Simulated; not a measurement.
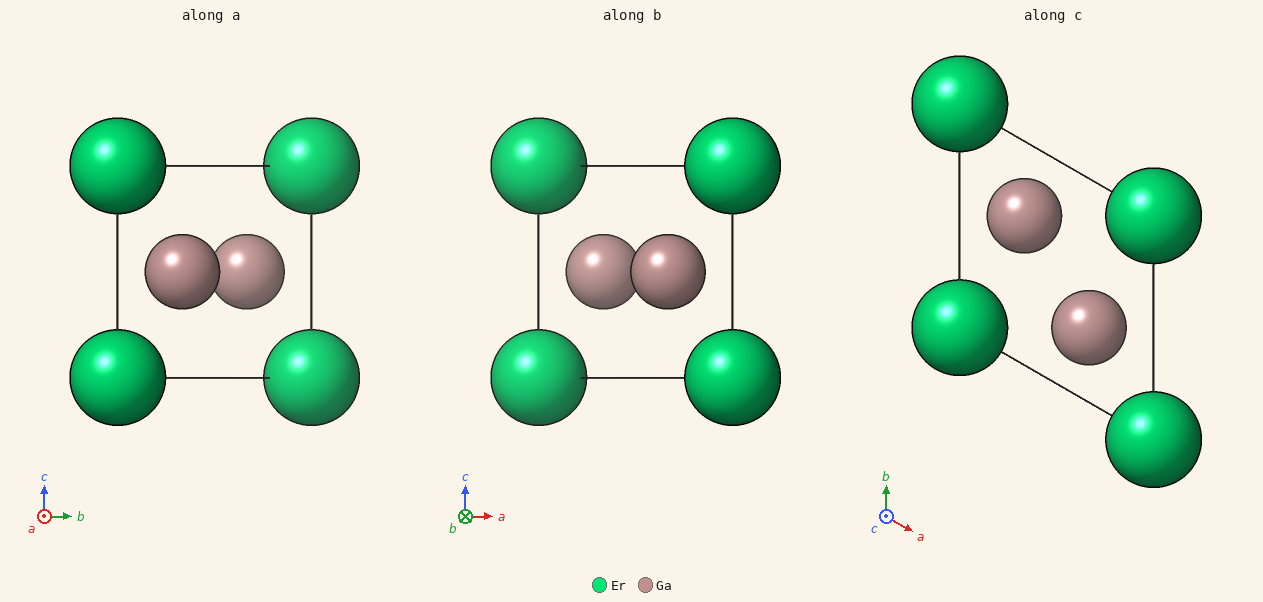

Spheres-only model, viewed along the a axis, along the b axis and along the c axis. The conventional unit cell is drawn as a box.

Unit-cell dimensions: a = 4.23 Å, b = 4.23 Å, c = 4.00 Å, α = 90.00°, β = 90.00°, γ = 120.00°.

The composition is ErGa2.

Q: Which space group does it belong to?

A: P6/mmm (No. 191), with Er on 1a and Ga on 2d.

Q: Which known structure type is this?

A: AlB₂ type.

The model was built from a structure as deposited in the Crystallography Open Database. Earlier steps of the study may have refined or changed the cell and positions. It was run through an electronic-structure code as a DFT input.

The run behind this (3 atoms in its input) needed 9.4 min on one thread (processor not recorded). The program was a development build.
